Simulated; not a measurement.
**AlN: a failed or faulty run and its cure**

System: AlN (Imm2, 2 atoms in the cell).
Method of the first run: DFT, PBE, plane waves, PAW, no spin polarisation.

The structure derives from a Materials Project entry. Some settings of this run were made unusual or wrong on purpose. Text and figures count atoms from 1; the logs count them from 0 in places.

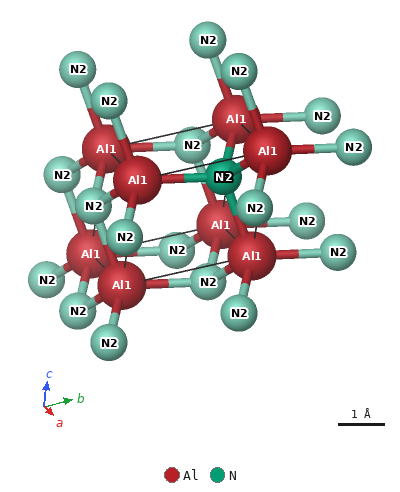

The input geometry (ball-and-stick view of the cell of the calculation, seen slightly off an axis; neighbours outside the cell are drawn fainter; atoms are numbered from 1 in the order of the input). Near neighbours in the crystal (not all of them lie inside the picture): Al has 4 N at 1.89 to 1.92 Å; N has 4 Al at 1.89 to 1.92 Å.

## Input file, the first run
```yaml
crystal:
  lattice:
    - [0.0, 2.1795712296, 2.1795712296]
    - [2.2015871006, -0.022015871, 2.2015871006]
    - [2.2015871006, 2.2015871006, -0.022015871]
  atoms:
    - { symbol: Al, position: [0.0, 0.0, 0.0] }
    - { symbol: "N", position: [0.75, 0.75, 0.75] }
basis:
  ecutwfc: "80 eV"
kpoints:
  mp_grid: { grid: [10, 10, 10] }
hamiltonian:
  xc: pbe
scf:
  occupations: { method: gaussian, width: 0.05 }
  max_iter: 100
output:
  forces: true
  eigenvalues: true
  stress: true
```

Launched with:
```bash
dft run input.yaml --threads 1 --pin off --max-ram 2560MiB --backend cpu --events-out ev --progress --plain --runs-dir out
```

Hardware: 1 thread of AMD EPYC (Zen 3), 32 GiB of memory available, shared host.

## Output, shortened to warnings, some set-up lines, iterations and results (the first run)
```
Warning: basis.ecutwfc = 80 eV is below the records' recommended 420 eV, and the density's cutoff is lower with it unless basis.ecutrho_ratio is high enough to keep the records' density cutoff: compare with a run at a higher cutoff
Basis set: ecut = 80 eV, 27 PW (Γ), exchange–correlation on 18×20×20 points (8 copies of the dense FFT grid, shifted against one another)
Symmetry: 4 space group operations
k-points: 171 of 1000 (time reversal used)
Initial density: superposition of atomic densities (neutral atoms: chi_scale 0, normalization atom), corrected by the library's trained network
[...]
SCF iter   1: F=—  HF=-903.061104 eV  |F-HF|=—  |Δ(HF+E_count)|=         —  Δρ=3.04e-1  dr2=1.63e1  ethr=1.77e-3  ⟨swp⟩=4.3  Hψ=8534  notcnv=0
SCF iter   2: F=—  HF=-895.154657 eV  |F-HF|=—  |Δ(HF+E_count)|=    7.91e0  Δρ=1.09e-1  dr2=1.13e0  ethr=1.77e-3  ⟨swp⟩=2.9  Hψ=4405  notcnv=0  defer=5
SCF iter   3: F=—  HF=-894.723355 eV  |F-HF|=—  |Δ(HF+E_count)|=   4.31e-1  Δρ=3.31e-2  dr2=9.91e-2  ethr=1.77e-3  ⟨swp⟩=2.2  Hψ=3342  notcnv=0  defer=5
SCF iter   4: F=—  HF=-894.705380 eV  |F-HF|=—  |Δ(HF+E_count)|=   1.80e-2  Δρ=1.71e-3  dr2=7.64e-4  ethr=1.24e-3  ⟨swp⟩=1.9  Hψ=1833  notcnv=0  defer=4
SCF iter   5: F=—  HF=-894.705147 eV  |F-HF|=—  |Δ(HF+E_count)|=   2.33e-4  Δρ=5.21e-5  dr2=3.56e-7  ethr=9.55e-6  ⟨swp⟩=2.2  Hψ=1965  notcnv=0  defer=4
SCF iter   6: F=—  HF=-894.695851 eV  |F-HF|=—  |Δ(HF+E_count)|=   9.30e-3  Δρ=1.27e-4  dr2=3.22e-6  ethr=1.25e-9  ⟨swp⟩=7.0  Hψ=7881  notcnv=0
SCF iter   7: F=—  HF=-894.695851 eV  |F-HF|=—  |Δ(HF+E_count)|=   2.48e-7  Δρ=1.17e-4  dr2=2.70e-6  ethr=4.45e-9  ⟨swp⟩=1.0  Hψ=1364  notcnv=0
SCF iter   8: F=—  HF=-894.695850 eV  |F-HF|=—  |Δ(HF+E_count)|=   1.13e-6  Δρ=3.89e-5  dr2=3.04e-7  ethr=4.45e-9  ⟨swp⟩=2.0  Hψ=1978  notcnv=0
SCF iter   9: F=-894.695850 eV  HF=-894.695850 eV  |F-HF|=4.90e-9  |Δ(HF+E_count)|=   1.39e-7  Δρ=6.22e-6  dr2=7.60e-9  ethr=1.25e-9  ⟨swp⟩=3.5  Hψ=4050  notcnv=0
SCF 1 converged in 9 iterations: F = -894.695850 eV  dr2 = 7.60e-9
SCF converged after 9 iterations
Free energy (F): -894.695850 eV
Harris-Foulkes:  -894.695850 eV  (|F-HF|=4.90e-9)
Internal energy: -894.695799 eV  (E = F + TS)
E sigma→0 (E₀):  -894.695824 eV
Entropy (-TS):   -0.000050 eV (-0.025 meV/atom)
Fermi energy:    10.089087 eV
--- Per-component energies (eV) ---
  E_band       = 11.925286
  E_kinetic    = 145.455849
  E_local      = -141.887876  (includes V_loc(G=0)·N_el)
  E_nonlocal   = 39.300073
  E_hartree    = 45.648823
  E_xc         = -104.270316
  E_vxc        = -111.160810  (∫ρ·V_xc dr)
  E_paw        = -584.744335  (= ΣΔE_a)
  E_vpaw       = -11.104039  (= ΣTr[D̂ρ^β])
  E_aug_tail   = 0.024033  (compensation charges beyond the density's cutoff)
  E_ewald      = -294.222050
  E_smearing   = -0.000050  (= −TS)
  E_closure    = 0.000000  (closes the sum)
  Σ components = -894.695850   (vs F -894.695850, Δ=0.00e0)
--- Forces (eV/Å), atoms counted from 1 ---
  atom   1  Al     0.61491052    -0.00000000    -0.00000000
  atom   2  N     -0.61549698     0.00000000     0.00000000
  max |Σ_I F_I| component: 5.86e-4 eV/Å
--- Stress (GPa, compression-positive) ---
       56.436118      -0.000000      -0.000000
       -0.000000      55.367991       9.292379
       -0.000000       9.292379      55.367991
  P = ⅓ Tr σ = 55.7240 GPa (557.240 kbar)
```

Question: What went wrong, and how is the input to be mended?

Answer: A setting was made wrong on purpose: a cutoff far too low (`basis.ecutwfc`). The plane-wave basis is far from complete, so energies, forces and above all the stress are wrong. The program still converged; that alone doesn't make its numbers results for the intended system. Warnings of the run: the cutoff is below the recommended one.

A run of the same system that converges differs from this input as follows (lines with − go, lines with + come):
```diff
-  ecutwfc: "80 eV"
+  ecutwfc: 420
-  max_iter: 100
```

## Output, shortened to warnings, some set-up lines, iterations and results (the second run)
```
Basis set: ecut = 420 eV, 411 PW (Γ), exchange–correlation on 48×48×48 points (8 copies of the dense FFT grid, shifted against one another)
Symmetry: 4 space group operations
k-points: 171 of 1000 (time reversal used)
Initial density: superposition of atomic densities (neutral atoms: chi_scale 0, normalization atom), corrected by the library's trained network
[...]
SCF iter   1: F=—  HF=-924.205179 eV  |F-HF|=—  |Δ(HF+E_count)|=         —  Δρ=7.32e-4  dr2=4.31e-5  ethr=1.77e-3  ⟨swp⟩=4.7  Hψ=9987  notcnv=0
SCF iter   2: F=—  HF=-924.205341 eV  |F-HF|=—  |Δ(HF+E_count)|=   1.61e-4  Δρ=3.47e-4  dr2=9.75e-6  ethr=5.39e-7  ⟨swp⟩=2.5  Hψ=3377  notcnv=0
SCF iter   3: F=—  HF=-924.205375 eV  |F-HF|=—  |Δ(HF+E_count)|=   3.47e-5  Δρ=1.85e-4  dr2=5.15e-6  ethr=1.22e-7  ⟨swp⟩=2.0  Hψ=2045  notcnv=0
SCF iter   4: F=-924.205376 eV  HF=-924.205376 eV  |F-HF|=1.52e-7  |Δ(HF+E_count)|=   7.33e-7  Δρ=2.47e-5  dr2=4.16e-8  ethr=6.44e-8  ⟨swp⟩=2.6  Hψ=1994  notcnv=0
SCF iter   5: F=-924.205376 eV  HF=-924.205376 eV  |F-HF|=2.64e-9  |Δ(HF+E_count)|=   1.59e-7  Δρ=4.20e-6  dr2=1.72e-9  ethr=5.20e-10  ⟨swp⟩=2.2  Hψ=1971  notcnv=0
SCF iter   6: F=-924.205376 eV  HF=-924.205376 eV  |F-HF|=3.67e-11  |Δ(HF+E_count)|=   3.02e-9  Δρ=3.97e-7  dr2=9.45e-12  ethr=2.16e-11  ⟨swp⟩=1.3  Hψ=4123  notcnv=0
SCF 1 converged in 6 iterations: F = -924.205376 eV  dr2 = 9.45e-12
SCF converged after 6 iterations
Free energy (F): -924.205376 eV
Harris-Foulkes:  -924.205376 eV  (|F-HF|=3.67e-11)
Internal energy: -924.205376 eV  (E = F + TS)
E sigma→0 (E₀):  -924.205376 eV
Fermi energy:    8.400813 eV
--- Per-component energies (eV) ---
  E_band       = 13.748306
  E_kinetic    = 158.461640
  E_local      = -225.033210  (includes V_loc(G=0)·N_el)
  E_nonlocal   = 55.308296
  E_hartree    = 77.862750
  E_xc         = -101.546395
  E_vxc        = -107.583045  (∫ρ·V_xc dr)
  E_paw        = -595.036504  (= ΣΔE_a)
  E_vpaw       = -23.130986  (= ΣTr[D̂ρ^β])
  E_aug_tail   = 0.000098  (compensation charges beyond the density's cutoff)
  E_ewald      = -294.222050
  E_smearing   = -0.000000  (= −TS)
  E_closure    = 0.000000  (closes the sum)
  Σ components = -924.205376   (vs F -924.205376, Δ=0.00e0)
--- Forces (eV/Å), atoms counted from 1 ---
  atom   1  Al     0.15977235    -0.00000000    -0.00000000
  atom   2  N     -0.15977326     0.00000000     0.00000000
  max |Σ_I F_I| component: 9.17e-7 eV/Å
--- Stress (GPa, compression-positive) ---
        0.060201      -0.000000      -0.000000
       -0.000000       0.117451       4.256852
       -0.000000       4.256852       0.117451
  P = ⅓ Tr σ = 0.0984 GPa (0.984 kbar)
```

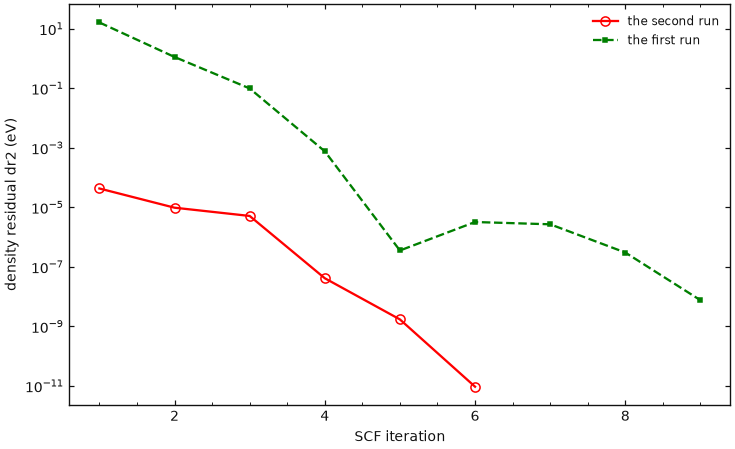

Convergence of the two runs: density residual dr2 against the SCF iteration. The second run takes 6 iterations in all, and the first run takes 9.

## The two runs side by side

```csv
quantity,the first run,the second run
outcome,converged,converged
free energy per atom (eV),−447.3479,−462.1027
gap on the mesh (eV),0.04,3.25
pressure (GPa),55.72,0.10
largest force (eV/Å),0.615,0.160
SCF iterations,9,6
irreducible k-points,171,171
plane waves at Γ,27,411
wall time (shared host),1.3 s,2.9 s
```

The free energy of the second run is 14754.8 meV per atom lower, which comes mainly from the change of cutoff or grids; a solver setting shouldn't move a converged energy. The gap on the mesh goes from 0.04 to 3.25 eV. The pressure goes from 55.72 to 0.10 GPa. The largest force goes from 0.615 to 0.160 eV/Å. More plane waves can only lower the energy of a fixed Hamiltonian, so the higher cutoff gives the lower value. The SCF takes 6 iterations against 9. The plane waves at Γ go from 27 to 411.
